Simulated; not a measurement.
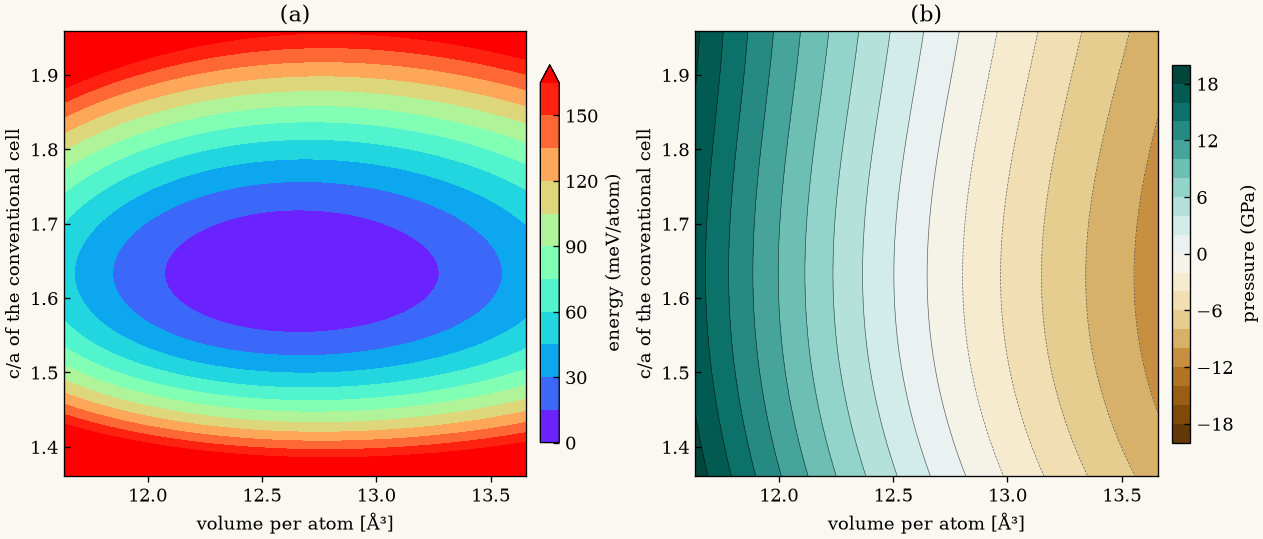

Ti₂O (P-3m1, No. 164; 3 atoms in the cell). The energy is mapped over volume and the cell's shape. First axis: volume per atom. Second axis: c/a of the conventional cell. Nothing is relaxed (fractional coordinates fixed). Grid: 7 × 7 points. Points are written as (first, second). Energies are in meV/atom, from the lowest grid point. The runs have no spin polarisation; a magnetic state may lie lower. These are results of DFT PBE+U, scalar-relativistic, plane waves, PAW, not measurements. Settings: cutoff 520 eV, k-mesh 18×18×10 in the order of the run's cell vectors, gaussian smearing 0.15 eV, U_eff Ti 4 eV, no spin polarisation.

Panel (a) is the energy and panel (b) the computed pressure on the same grid.

Drawn: filled contours, one colour for all values above the top of the scale. Between grid points the surface is interpolated.

How does the pressure vary over the map, and what is it at the lowest grid point?

Answer. It runs from −10.9 GPa at (13.657 Å³, 1.633) to 19.1 GPa at (11.634 Å³, 1.361). At the lowest grid point, (12.646 Å³, 1.633), it is 0.0 GPa. The pressure is minus the slope of the energy with volume, so it vanishes at the true minimum, which need not be a grid point.

```csv
"c/a of the conventional cell ↓, volume per atom →",11.634,11.971,12.308,12.646,12.983,13.320,13.657
1.958,18.4,12.1,6.6,1.8,−2.3,−5.9,−9.1
1.843,17.8,11.4,5.8,1.0,−3.2,−6.8,−10.0
1.735,17.2,10.7,5.2,0.3,−3.9,−7.5,−10.7
1.633,16.9,10.5,4.9,0.0,−4.2,−7.8,−10.9
1.536,17.2,10.8,5.2,0.3,−3.9,−7.5,−10.7
1.446,18.0,11.5,5.9,1.1,−3.2,−6.8,−10.0
1.361,19.1,12.7,7.1,2.2,−2.0,−5.7,−8.9
```

PAW datasets: the set soft_1.

The run behind this (3 atoms in its input) took 22 min of wall time on 2 threads of Arm Neoverse N1. Launch command: `dft run input.yaml --threads 2 --pin off --max-ram 4096MiB --backend cpu --events-out ev --progress --plain --runs-dir out`. The host was shared with other jobs. The program was a development build.
